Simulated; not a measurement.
The cell of ZnGa2S4 (I-42m). Origin of the cell: the geometry relaxed with the program, DFT PBEsol, scalar-relativistic, plane waves, PAW.

```xyz
14
Lattice="5.1581 0.0000 0.0000 0.0000 5.1581 0.0000 0.0000 0.0000 10.6626" Properties=species:S:1:pos:R:3 pbc="T T T"
Zn    2.5791    2.5791    0.0000
Ga    0.0000    2.5791    2.6657
Ga    2.5791    0.0000    2.6657
S     3.7914    3.7914    4.0493
S     3.9458    1.2124    1.2820
S     1.3667    1.3667    4.0493
S     1.2124    3.9458    1.2820
Zn    0.0000    0.0000    5.3313
Ga    2.5791    0.0000    7.9970
Ga    0.0000    2.5791    7.9970
S     1.2124    1.2124    9.3806
S     1.3667    3.7914    6.6133
S     3.9458    3.9458    9.3806
S     3.7914    1.3667    6.6133
```

Bond valence s = exp((R0 − d)/b), R0 fitted to published crystal structures with b = 0.37 Å; R0 in Å: Zn2+–S 2.088; Ga3+–S 2.169.

Question: Calculate the bond-valence sums (anions within 5 Å).

Answer:
| site | x, y, z | formal valence | bond-valence sum | difference |
| --- | --- | --- | --- | --- |
| Zn1 | 0.500, 0.500, 0.000 | +2 | 2.17 | 0.17 |
| Ga1 | 0.000, 0.500, 0.250 | +3 | 2.91 | -0.09 |
| S1 | 0.735, 0.735, 0.380 | −2 | 2.00 | 0.00 |

The global instability index (root mean square of the differences over all atoms) is 0.08 v.u.: little strain.

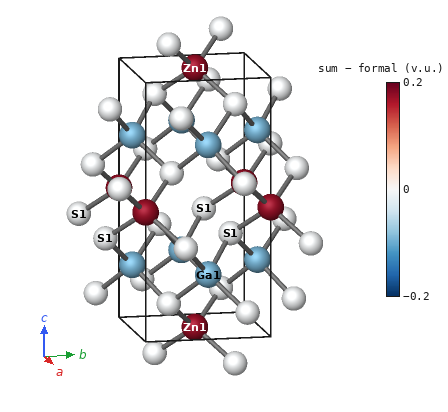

Atoms coloured by sum less the size of the formal valence, view slightly off an axis.

Run time: the PBEsol cell relaxation behind this (7 atoms in its input) took 55 s of wall time on 4 threads of Arm Neoverse V1, with a peak memory of 0.65 GiB. Launch command: `dft run input.yaml --threads 4 --pin off --max-ram 9216MiB --backend cpu --events-out ev --progress --plain --runs-dir out`. The host was shared, and the program was a development build.
